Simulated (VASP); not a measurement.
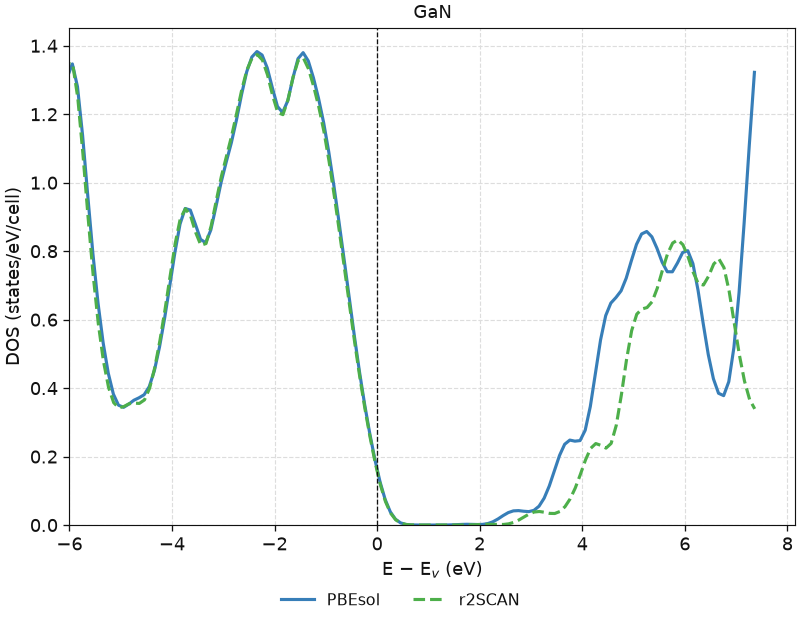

Total densities of states of zincblende GaN, space group F-43m, 2 atoms in the primitive cell (cubic a = 4.494 Å), by two methods on the same cell. The DOS curves are built from the levels of the k mesh with Gaussians 0.55 eV wide, which also blur the band edges; ripples of that width can come from the mesh. Each is counted from its own valence-band top.

### How do the methods compare?

PBEsol gives a gap of 1.74 eV and r2SCAN gives a gap of 2.17 eV.

Settings. PBEsol: VASP PAW PBE potentials, release 64 (Ga_d, N), no spin polarisation, no spin-orbit coupling, 10×10×10 k mesh, 520 eV cutoff, Gaussian smearing of 0.02 eV (VASP 6.6.1). r2SCAN: VASP PAW PBE potentials, release 64 (Ga_d, N), no spin polarisation, no spin-orbit coupling, 10×10×10 k mesh, 520 eV cutoff, Gaussian smearing of 0.02 eV (VASP 6.6.1).

Gaps are the smallest over all k points computed. The PAW data sets were made with another functional. LDA, GGA and most meta-GGA functionals understate gaps. The usual form of GaN is wurtzite. The cell was derived from a database entry in an earlier step, so it needn't be the measured one.

Wall time of the runs with 2 atoms in the input: PBEsol band structure, 21 s; r2SCAN band structure, 90 s. They ran on one MPI rank of Intel Xeon Platinum 8488C (Sapphire Rapids). Launch command: `mpirun -np 1 vasp_std > vasp.out`. Each time covers all that its run computed. The hosts were shared with other jobs, which can slow a run.
